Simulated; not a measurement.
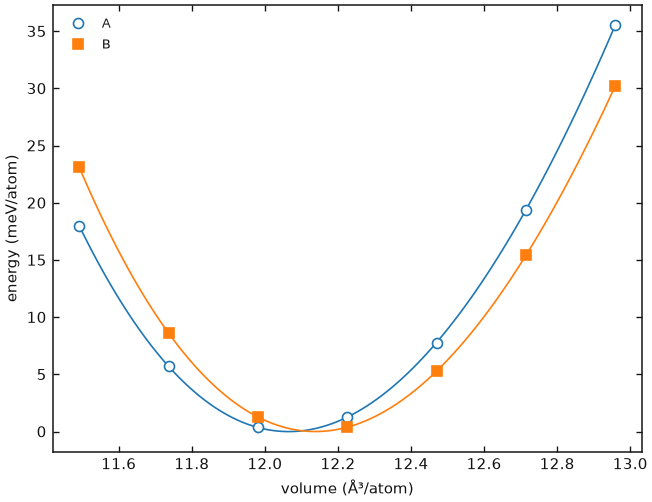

The figure shows the energy against volume, with one curve for each functional, for TiO₂ (space group C2/m). The labels are replaced by letters. In alphabetical order the cases are: BLYP + D4; BPBE.

Computed with an electronic-structure code: plane-wave DFT, no spin polarisation; energies at scaled volumes of the given cell, shape and fractions fixed, counted from the fit's minimum, third-order Birch-Murnaghan fit. All runs: no spin polarisation.

k mesh 8×8×4; occupations Fermi–Dirac; smearing width 0.05 eV; potentials built-in PAW; wave cutoff 420 eV; density cutoff 1680 eV.

Question: Which letter stands for which functional?

Answer: A: BLYP + D4; B: BPBE.

Keep in mind: the functional was run on potentials made for another functional; the atomic fractions, and in a volume scan the shape, are frozen while scaling, which makes layered, chain and framework solids too stiff.

Timing: 16 timed runs behind this (inputs of 12 atoms) needed 25 s to 3.7 min of wall time each (median 29 s), on 2 threads of Arm Neoverse V1. The hosts were shared, so the times are rough. The program was a development build.
